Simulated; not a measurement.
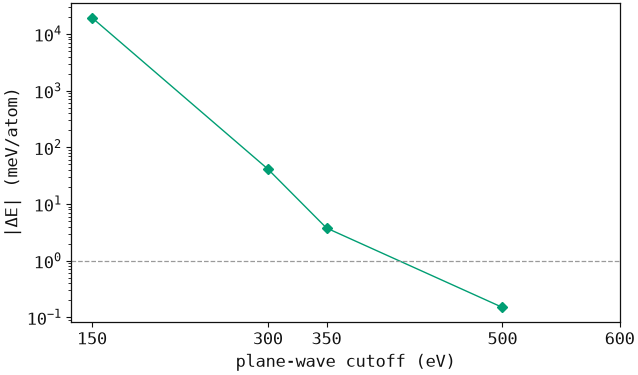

One cell, run at 5 values of the plane-wave cutoff (density cutoff scaled with it).
W (Fm-3m, 1 atom in the cell); DFT, PBE, PAW with the program's default frozen-core files, scalar-relativistic; 14×14×14 k-mesh, Fermi–Dirac smearing of 0.05 eV.
ΔE is the free energy less its value at the largest setting, 600 eV.
Dashed lines or grey bands mark the tolerance: 1 meV/atom.

**What is enough for the free energy to 1 meV/atom?**

The free energy is within 1 meV/atom of the largest setting's value from 500 eV on. It is off by 19000 meV/atom at 150 eV, 41 meV/atom at 300 eV and 3.8 meV/atom at 350 eV (always above it). The smaller bases give higher energies, which fall towards the limit as the basis grows.

Run times: 5 timed runs behind this needed 2 to 3.3 s of wall time each (median 2.5 s), on one thread (processor not recorded). The program was a development build.
